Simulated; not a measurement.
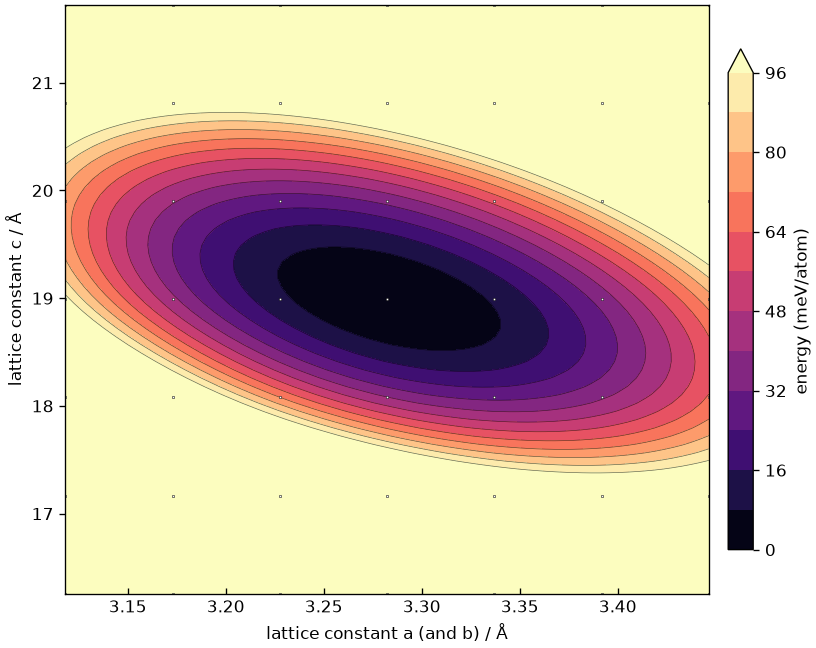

MoSe₂ (R3m, No. 160; 3 atoms in the cell). 
- The energy is mapped over the lattice constants a and c of the conventional cell.
- The first coordinate is: lattice constant a (and b); the second: lattice constant c.
- Nothing is relaxed (fractional coordinates fixed).
- The scan uses a 7 × 7 grid.
- Points are written as (first, second).
- Energies: meV/atom, counted from the lowest grid point.
- The band gap closes in part of the range.
- Theory: DFT PBE+D3(BJ), scalar-relativistic, plane waves, PAW. Settings: cutoff 420 eV, k-mesh 9×9×9, gaussian smearing 0.05 eV, no spin polarisation.

In the figure: filled contours, dots at the grid points, one colour for all values above the top of the scale. Between grid points the surface is interpolated.

Question: Where is the minimum, and how stiff is the well along each coordinate?

Answer: The interpolated minimum is at lattice constant a (and b) ≈ 3.282 Å, lattice constant c ≈ 18.99 Å. The curvatures there are about 19 eV/Å² and 0.27 eV/Å², with a cross term of about 1.1 eV/Å² (per cell of 3 atoms). Round the minimum the valley is somewhat tilted: raising lattice constant a (and b) shifts the best value of lattice constant c downwards (coupling k₁₂/√(k₁₁k₂₂) about 0.5).

PAW datasets: the set soft_1.

Time and hardware: the run behind this (3 atoms in its input) took 22 min of wall time on one thread of Arm Neoverse N1. Launch command: `dft run input.yaml --threads 1 --pin off --max-ram 2048MiB --backend cpu --events-out ev --progress --plain --runs-dir out`. The host was shared, so the time is rough. The program was a development build.
